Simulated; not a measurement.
# Geometry relaxation, with input and output: Cu₂₇O₁₄ (part 4 of 4)

Continued. System: Cu₂₇O₁₄ (defect cell, 41 atoms in the cell). Method: DFT LDA, scalar-relativistic, plane waves, PAW, spin-polarised; cutoff 420 eV, 2×2×2 k-mesh, Gaussian smearing of 0.01 eV, collinear spins. The structure derives from a Materials Project entry. It belongs to a series of runs on one base structure; here: Cu vacancy (site c), charge +0, atoms relaxed at the host's cell.

Trajectory as extended XYZ, continued
```
41
Lattice="4.1663 4.1663 4.1663 0.0000 -8.3326 4.1663 4.1663 0.0000 -8.3326" Properties=species:S:1:pos:R:3:forces:R:3 step=3 energy=-184758.03284
Cu    5.1947   -3.0954   -1.0750    0.0115  -0.0003   0.0183
Cu    5.2151   -3.1092    3.1075    0.0144  -0.0026  -0.0066
Cu    1.0375   -7.3379    3.0990    0.0005   0.0049   0.0127
Cu    5.2078    1.0863   -1.0223    0.0014   0.0003  -0.0058
Cu    5.1981    1.0277    3.1405   -0.0136  -0.0013   0.0061
Cu    1.0530   -3.1500    3.1531   -0.0130   0.0005  -0.0230
Cu    3.0463    1.0454    1.0862    0.0349  -0.0106   0.0116
Cu    3.1044   -3.0938    5.1897    0.0053   0.0243  -0.0074
Cu    7.2570   -3.1284    0.9781   -0.0346  -0.0061  -0.0206
Cu    3.2099    1.0353   -3.1565   -0.0471  -0.0167  -0.0592
Cu    7.3213    1.0368   -3.0704    0.0411   0.0126   0.0239
Cu    3.1402   -3.1461   -3.1066   -0.0062  -0.0272   0.0051
Cu    3.1245   -3.1254    1.0388   -0.0010   0.0007  -0.0010
Cu    5.2030   -5.2995   -3.0526   -0.1031   0.1160  -0.1255
Cu    5.1996   -0.9425   -3.2020    0.3273  -0.3727   0.3632
Cu    5.1904   -1.0055    1.0368   -0.0012   0.0037   0.0079
Cu    1.0635   -5.2458    1.0445    0.0008  -0.0029  -0.0058
Cu    5.2436   -5.1600    1.0852   -0.0023   0.0302   0.0245
Cu    5.2036    3.1274    1.0454    0.0021  -0.0001  -0.0011
Cu    1.0046   -1.0920    0.9893   -0.0020  -0.0300  -0.0252
Cu    7.2014   -5.2693   -1.0605   -0.0120  -0.0882  -0.0472
Cu    7.2884   -1.0369   -1.0430   -0.0008  -0.0032  -0.0012
Cu    3.1208   -5.1817   -1.0513   -0.0371   0.0293   0.0070
Cu    3.1328   -5.2192    3.1257    0.0173  -0.0033  -0.0195
Cu    3.2137   -0.9967   -5.1949   -0.1025   0.0051  -0.0280
Cu    3.1167   -1.0228   -1.0391   -0.0219   0.0036   0.0220
Cu    3.1284   -1.0726    3.1294    0.0438  -0.0251  -0.0096
O     1.9764    1.9659    2.1711    0.0569  -0.0401   0.1836
O     6.2128   -2.0195   -2.1291   -0.0266  -0.0046   0.0144
O     6.2589   -2.0637    2.0537    0.0268   0.0126  -0.0265
O     2.1178   -6.2988    2.0771    0.0403   0.0015  -0.0109
O     6.2914    2.1187   -2.0445    0.0555   0.0092  -0.0182
O     2.0777   -2.0923   -2.0769    0.0427  -0.0250   0.0009
O     2.0616   -2.0881    2.0748   -0.0059   0.0268   0.0125
O     4.1964   -4.2179   -4.1244    0.0234  -0.0084  -0.0077
O     4.2569    0.0923   -4.2529   -0.1806   0.4212  -0.2799
O     4.1345    0.0541    0.0117   -0.0260  -0.0280   0.0062
O     4.1593   -0.0275    4.1909   -0.0328   0.0026   0.0274
O     4.1865   -4.1618    0.0011    0.0168  -0.0285  -0.0156
O     4.1697   -4.1494    4.1639   -0.0495   0.0228   0.0074
O     4.1198    4.1237    4.1177   -0.0432  -0.0032  -0.0086
41
Lattice="4.1663 4.1663 4.1663 0.0000 -8.3326 4.1663 4.1663 0.0000 -8.3326" Properties=species:S:1:pos:R:3:forces:R:3 step=4 energy=-184758.05133
Cu    5.1922   -3.1047   -1.0667    0.0106   0.0055   0.0081
Cu    5.2222   -3.1066    3.1027    0.0051  -0.0070  -0.0012
Cu    1.0352   -7.3441    3.0918    0.0018   0.0024   0.0046
Cu    5.2086    1.0940   -1.0143    0.0019   0.0010  -0.0014
Cu    5.1918    1.0247    3.1441   -0.0043   0.0036   0.0014
Cu    1.0567   -3.1430    3.1459   -0.0099  -0.0032  -0.0117
Cu    3.0324    1.0384    1.0966    0.0240  -0.0163  -0.0055
Cu    3.1065   -3.0906    5.1896    0.0066   0.0173  -0.0123
Cu    7.2467   -3.1341    0.9591   -0.0207  -0.0014  -0.0087
Cu    3.2174    1.0422   -3.1718   -0.0230  -0.0061  -0.0255
Cu    7.3318    1.0464   -3.0496    0.0225   0.0046   0.0109
Cu    3.1415   -3.1548   -3.1077   -0.0073  -0.0164   0.0128
Cu    3.1235   -3.1242    1.0391   -0.0009   0.0004  -0.0002
Cu    5.1947   -5.3086   -3.0523   -0.0619   0.0721  -0.0808
Cu    5.2145   -0.9390   -3.1988    0.1744  -0.2128   0.2084
Cu    5.1844   -1.0007    1.0317   -0.0007  -0.0008   0.0092
Cu    1.0663   -5.2487    1.0494    0.0008   0.0005  -0.0073
Cu    5.2465   -5.1552    1.1020   -0.0050   0.0148   0.0107
Cu    5.2059    3.1260    1.0430    0.0013   0.0011  -0.0029
Cu    0.9997   -1.0951    0.9736    0.0029  -0.0161  -0.0096
Cu    7.1881   -5.2950   -1.0650   -0.0009  -0.0416  -0.0178
Cu    7.2916   -1.0401   -1.0420   -0.0023  -0.0013  -0.0019
Cu    3.1116   -5.1787   -1.0531   -0.0157   0.0116   0.0043
Cu    3.1407   -5.2197    3.1212    0.0146  -0.0035  -0.0162
Cu    3.2230   -0.9653   -5.1885   -0.0637  -0.0103  -0.0235
Cu    3.1074   -1.0246   -1.0373   -0.0141   0.0042   0.0189
Cu    3.1366   -1.0724    3.1311    0.0174  -0.0108  -0.0054
O     1.9481    1.9429    2.1837    0.0464  -0.0089   0.0908
O     6.2103   -2.0270   -2.1208   -0.0223  -0.0109   0.0079
O     6.2602   -2.0611    2.0403    0.0123   0.0157  -0.0226
O     2.1249   -6.3051    2.0759    0.0262   0.0007   0.0014
O     6.3026    2.1322   -2.0244    0.0409   0.0043  -0.0018
O     2.0760   -2.1012   -2.0784    0.0365  -0.0133  -0.0107
O     2.0637   -2.0761    2.0691   -0.0020   0.0088   0.0123
O     4.2048   -4.2169   -4.1304    0.0182   0.0058  -0.0065
O     4.2882    0.1209   -4.2636   -0.1069   0.2290  -0.1350
O     4.1239    0.0595    0.0104   -0.0187  -0.0173  -0.0072
O     4.1562   -0.0263    4.2046   -0.0171  -0.0035   0.0217
O     4.1826   -4.1721    0.0082    0.0079  -0.0088  -0.0131
O     4.1732   -4.1447    4.1618   -0.0424   0.0107   0.0168
O     4.1074    4.1128    4.0988   -0.0324  -0.0036  -0.0113
41
Lattice="4.1663 4.1663 4.1663 0.0000 -8.3326 4.1663 4.1663 0.0000 -8.3326" Properties=species:S:1:pos:R:3:forces:R:3 step=5 energy=-184758.05848
Cu    5.1895   -3.1182   -1.0530    0.0013   0.0010   0.0002
Cu    5.2274   -3.1063    3.1008    0.0012  -0.0010   0.0014
Cu    1.0330   -7.3450    3.0922    0.0015  -0.0004  -0.0001
Cu    5.2130    1.0945   -1.0129   -0.0001   0.0015   0.0006
Cu    5.1870    1.0228    3.1461   -0.0009   0.0004  -0.0016
Cu    1.0575   -3.1313    3.1342   -0.0003  -0.0001  -0.0002
Cu    3.0294    1.0328    1.0929   -0.0002   0.0030  -0.0020
Cu    3.1065   -3.0842    5.1889   -0.0004   0.0046  -0.0011
Cu    7.2350   -3.1380    0.9461   -0.0043  -0.0014  -0.0034
Cu    3.2166    1.0474   -3.1764   -0.0005  -0.0022   0.0003
Cu    7.3446    1.0537   -3.0333    0.0034   0.0019   0.0038
Cu    3.1420   -3.1658   -3.1081    0.0000  -0.0036   0.0019
Cu    3.1225   -3.1237    1.0406   -0.0003  -0.0002   0.0004
Cu    5.1939   -5.3062   -3.0686    0.0016  -0.0010   0.0004
Cu    5.2179   -0.9466   -3.1812   -0.0015   0.0031  -0.0044
Cu    5.1773   -0.9999    1.0280   -0.0011   0.0021  -0.0004
Cu    1.0710   -5.2494    1.0539    0.0011  -0.0038   0.0002
Cu    5.2470   -5.1551    1.1173   -0.0020   0.0014   0.0039
Cu    5.2075    3.1248    1.0405   -0.0001  -0.0001  -0.0011
Cu    0.9983   -1.0940    0.9618    0.0025  -0.0022  -0.0028
Cu    7.1867   -5.3108   -1.0733    0.0010  -0.0005  -0.0019
Cu    7.2912   -1.0422   -1.0424   -0.0016  -0.0005  -0.0008
Cu    3.1027   -5.1793   -1.0529   -0.0017   0.0020   0.0012
Cu    3.1510   -5.2179    3.1178    0.0036  -0.0025  -0.0033
Cu    3.2239   -0.9419   -5.1796   -0.0004   0.0010   0.0034
Cu    3.0972   -1.0309   -1.0374   -0.0036   0.0010   0.0045
Cu    3.1440   -1.0694    3.1333    0.0018  -0.0026  -0.0010
O     1.9401    1.9383    2.1765   -0.0004   0.0026  -0.0037
O     6.2056   -2.0406   -2.1066   -0.0013  -0.0024  -0.0011
O     6.2589   -2.0587    2.0307    0.0000   0.0021   0.0007
O     2.1297   -6.3064    2.0807   -0.0014   0.0028   0.0003
O     6.3147    2.1406   -2.0102    0.0018   0.0007   0.0032
O     2.0748   -2.1113   -2.0834   -0.0005   0.0005  -0.0026
O     2.0683   -2.0622    2.0641    0.0032  -0.0012   0.0007
O     4.2097   -4.2099   -4.1442    0.0003   0.0011   0.0019
O     4.3035    0.1398   -4.2603    0.0037  -0.0034   0.0049
O     4.1181    0.0567    0.0013    0.0000  -0.0013  -0.0008
O     4.1559   -0.0255    4.2162   -0.0001  -0.0014  -0.0023
O     4.1764   -4.1851    0.0171   -0.0012   0.0000  -0.0017
O     4.1737   -4.1385    4.1641   -0.0014  -0.0001   0.0033
O     4.0966    4.1071    4.0875   -0.0027  -0.0009  -0.0010
41
Lattice="4.1663 4.1663 4.1663 0.0000 -8.3326 4.1663 4.1663 0.0000 -8.3326" Properties=species:S:1:pos:R:3:forces:R:3 step=6 energy=-184758.05848
Cu    5.1895   -3.1182   -1.0530    0.0014   0.0010   0.0002
Cu    5.2274   -3.1063    3.1008    0.0012  -0.0010   0.0014
Cu    1.0330   -7.3450    3.0922    0.0014  -0.0004  -0.0001
Cu    5.2130    1.0945   -1.0129   -0.0001   0.0016   0.0006
Cu    5.1870    1.0228    3.1461   -0.0009   0.0005  -0.0016
Cu    1.0575   -3.1313    3.1342   -0.0004  -0.0002  -0.0001
Cu    3.0294    1.0328    1.0929   -0.0003   0.0029  -0.0020
Cu    3.1065   -3.0842    5.1889   -0.0004   0.0045  -0.0010
Cu    7.2350   -3.1380    0.9461   -0.0042  -0.0014  -0.0033
Cu    3.2166    1.0474   -3.1764   -0.0005  -0.0021   0.0004
Cu    7.3446    1.0537   -3.0333    0.0033   0.0019   0.0037
Cu    3.1420   -3.1658   -3.1081    0.0000  -0.0036   0.0019
Cu    3.1225   -3.1237    1.0406   -0.0003  -0.0002   0.0004
Cu    5.1939   -5.3062   -3.0686    0.0016  -0.0010   0.0005
Cu    5.2179   -0.9466   -3.1812   -0.0015   0.0032  -0.0045
Cu    5.1773   -0.9999    1.0280   -0.0011   0.0021  -0.0004
Cu    1.0710   -5.2494    1.0539    0.0011  -0.0038   0.0002
Cu    5.2470   -5.1551    1.1173   -0.0020   0.0014   0.0038
Cu    5.2075    3.1248    1.0405   -0.0001  -0.0001  -0.0011
Cu    0.9983   -1.0940    0.9618    0.0025  -0.0022  -0.0028
Cu    7.1867   -5.3108   -1.0733    0.0010  -0.0004  -0.0018
Cu    7.2912   -1.0422   -1.0424   -0.0016  -0.0005  -0.0007
Cu    3.1027   -5.1793   -1.0529   -0.0016   0.0020   0.0012
Cu    3.1510   -5.2179    3.1178    0.0035  -0.0025  -0.0033
Cu    3.2239   -0.9419   -5.1796   -0.0004   0.0010   0.0033
Cu    3.0972   -1.0309   -1.0374   -0.0035   0.0010   0.0045
Cu    3.1440   -1.0694    3.1333    0.0018  -0.0026  -0.0010
O     1.9401    1.9383    2.1765   -0.0005   0.0024  -0.0038
O     6.2056   -2.0406   -2.1066   -0.0014  -0.0021  -0.0013
O     6.2589   -2.0587    2.0307   -0.0001   0.0021   0.0009
O     2.1297   -6.3064    2.0807   -0.0014   0.0028   0.0003
O     6.3147    2.1406   -2.0102    0.0016   0.0007   0.0033
O     2.0748   -2.1113   -2.0834   -0.0006   0.0005  -0.0026
O     2.0683   -2.0622    2.0641    0.0033  -0.0012   0.0006
O     4.2097   -4.2099   -4.1442    0.0003   0.0010   0.0019
O     4.3035    0.1398   -4.2603    0.0037  -0.0036   0.0051
O     4.1181    0.0567    0.0013    0.0001  -0.0012  -0.0009
O     4.1559   -0.0255    4.2162    0.0000  -0.0015  -0.0025
O     4.1764   -4.1851    0.0171   -0.0013   0.0000  -0.0016
O     4.1737   -4.1385    4.1641   -0.0012  -0.0002   0.0032
O     4.0966    4.1071    4.0875   -0.0025  -0.0008  -0.0010
```

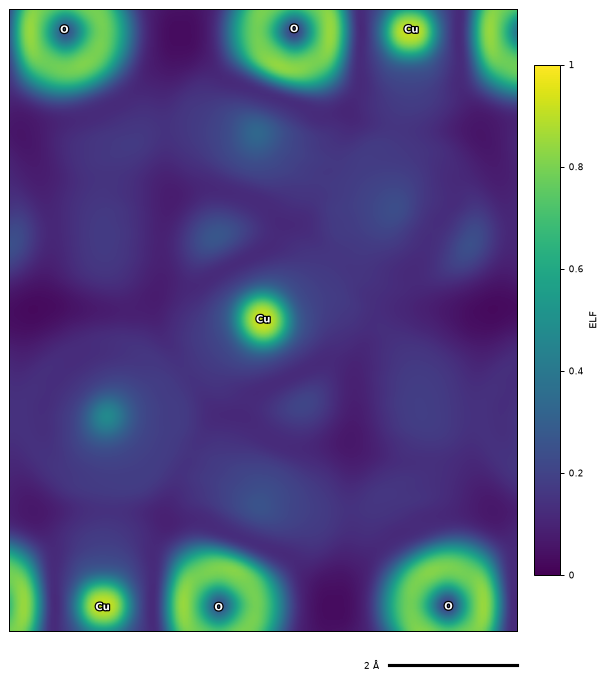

ELF on the (010) plane of the calculation cell. Atoms in the plane: Cu and O. Cu–O (1.82 Å): the ELF is about 0.25 at the midpoint (a polar contact without a shared pair, in a metal). The strong features right at Cu lie inside the PAW spheres (semicore, d or f shells) and say nothing about bonding. In a PAW calculation such maps are meaningful between the atoms, not at the nuclei.

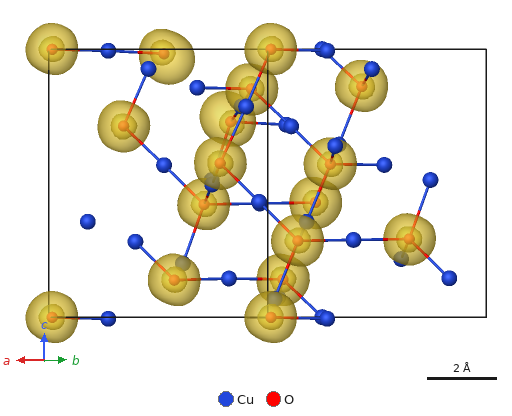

Isosurface of the ELF at 0.7 (yellow), seen along [110]. Core shells and regions of very low density are left out. Sticks mark near contacts. The outline is the calculation cell. Along the contacts the grid gives the following. Cu–O (1.78 Å): the ELF is about 0.25 at the midpoint; a polar contact without a shared pair, in a metal. Cu–O (1.82 Å): the ELF is about 0.25 at the midpoint; a polar contact without a shared pair, in a metal.

The run was set up as follows.

Input
```yaml
crystal:
  lattice:
    - [4.1663105654, 4.1663105654, 4.1663105654]
    - [0.0, -8.3326211309, 4.1663105654]
    - [4.1663105654, 0.0, -8.3326211309]
  atoms:
    - { symbol: Cu, position: [0.5357142857, 0.6428571429, 0.7142857143] }
    - { symbol: Cu, position: [0.8214285714, 0.7857142857, 0.4285714286] }
    - { symbol: Cu, position: [0.1071428571, 0.9285714286, 0.1428571429] }
    - { symbol: Cu, position: [0.6785714286, 0.2142857143, 0.5714285714] }
    - { symbol: Cu, position: [0.9642857143, 0.3571428571, 0.2857142857] }
    - { symbol: Cu, position: [0.25, 0.5, 0.0] }
    - { symbol: Cu, position: [0.5357142857, 0.1428571429, 0.2142857143] }
    - { symbol: Cu, position: [0.6785714286, 0.7142857143, 0.0714285714] }
    - { symbol: Cu, position: [0.9642857143, 0.8571428571, 0.7857142857] }
    - { symbol: Cu, position: [0.25, 0.0, 0.5] }
    - { symbol: Cu, position: [0.8214285714, 0.2857142857, 0.9285714286] }
    - { symbol: Cu, position: [0.1071428571, 0.4285714286, 0.6428571429] }
    - { symbol: Cu, position: [0.3928571429, 0.5714285714, 0.3571428571] }
    - { symbol: Cu, position: [0.3214285714, 0.7857142857, 0.9285714286] }
    - { symbol: Cu, position: [0.4642857143, 0.3571428571, 0.7857142857] }
    - { symbol: Cu, position: [0.75, 0.5, 0.5] }
    - { symbol: Cu, position: [0.0357142857, 0.6428571429, 0.2142857143] }
    - { symbol: Cu, position: [0.6071428571, 0.9285714286, 0.6428571429] }
    - { symbol: Cu, position: [0.8928571429, 0.0714285714, 0.3571428571] }
    - { symbol: Cu, position: [0.1785714286, 0.2142857143, 0.0714285714] }
    - { symbol: Cu, position: [0.75, 1.0, 1.0] }
    - { symbol: Cu, position: [0.8928571429, 0.5714285714, 0.8571428571] }
    - { symbol: Cu, position: [0.1785714286, 0.7142857143, 0.5714285714] }
    - { symbol: Cu, position: [0.4642857143, 0.8571428571, 0.2857142857] }
    - { symbol: Cu, position: [0.0357142857, 0.1428571429, 0.7142857143] }
    - { symbol: Cu, position: [0.3214285714, 0.2857142857, 0.4285714286] }
    - { symbol: Cu, position: [0.6071428571, 0.4285714286, 0.1428571429] }
    - { symbol: O, position: [0.5118143906, 0.0079670969, 0.0133799109], spin: 0.5 }
    - { symbol: O, position: [0.6428571429, 0.5714285714, 0.8571428571] }
    - { symbol: O, position: [0.9285714286, 0.7142857143, 0.5714285714] }
    - { symbol: O, position: [0.2142857143, 0.8571428571, 0.2857142857] }
    - { symbol: O, position: [0.7857142857, 0.1428571429, 0.7142857143] }
    - { symbol: O, position: [0.0714285714, 0.2857142857, 0.4285714286] }
    - { symbol: O, position: [0.3571428571, 0.4285714286, 0.1428571429] }
    - { symbol: O, position: [0.1428571429, 0.5714285714, 0.8571428571] }
    - { symbol: O, position: [0.262547187, 0.131333248, 0.69924176], spin: 0.5 }
    - { symbol: O, position: [0.5714285714, 0.2857142857, 0.4285714286] }
    - { symbol: O, position: [0.8571428571, 0.4285714286, 0.1428571429] }
    - { symbol: O, position: [0.4285714286, 0.7142857143, 0.5714285714] }
    - { symbol: O, position: [0.7142857143, 0.8571428571, 0.2857142857] }
    - { symbol: O, position: [1.0, 0.0, 0.0] }
  host:
    lattice:
      - [4.1663105654, 0.0, 0.0]
      - [0.0, 4.1663105654, 0.0]
      - [0.0, 0.0, 4.1663105654]
    atoms:
      - { symbol: Cu, position: [0.25, 0.25, 0.75] }
      - { symbol: Cu, position: [0.75, 0.25, 0.25] }
      - { symbol: Cu, position: [0.25, 0.75, 0.25] }
      - { symbol: Cu, position: [0.75, 0.75, 0.75] }
      - { symbol: O, position: [0.5, 0.5, 0.5] }
      - { symbol: O, position: [0.0, 0.0, 0.0] }
basis:
  ecutwfc: 420
  xc_grid: 2
kpoints:
  mp_grid: { grid: [2, 2, 2], shift: [0.5, 0.5, 0.5] }
hamiltonian:
  xc: lda
scf:
  occupations: { method: gaussian, width: 0.01 }
output:
  forces: true
  stress: false
  eigenvalues: true
  populations: true
  charged_corrections:
    defect_position: [0.39285714, 0.07142857, 0.85714286]
    epsilon: [[10.9128, 0.0, 0.0], [0.0, 10.9128, 0.0], [0.0, 0.0, 10.9128]]
  write_density: true
  write_potential: true
  elf: true
  volumetric_format: npy
magnetization:
  spin_polarized: true
relax:
  adjacent_minimum: "off"
  f_tol: 0.025
  max_steps: 45
```

Run as:
```bash
dft run input.yaml --threads 4 --pin off --max-ram 8192MiB --backend cpu --events-out ev --progress --plain --runs-dir out
```

Summary

| quantity | value |
| --- | --- |
| outcome | converged |
| electrons treated | 597 |
| free energy | −184758.0585 eV |
| Fermi energy | 10.983 eV |
| gap on the k-point mesh | none (metallic) |
| net moment of the cell | 0.49 μB |
| integrated absolute moment | 0.51 μB |
| final volume | 506.24 Å³ |
| largest force (length of the vector) at the end | 0.007 eV/Å |
| hardware | 4 threads of Intel Xeon @ 2.70GHz, 189 GiB of memory available, shared host |
| wall time | 12 min (CPU time 45 min) |
| peak memory | 3.8 GiB |

Remarks

The k-point mesh may be coarse for a cell of this size, so the results may not be converged.
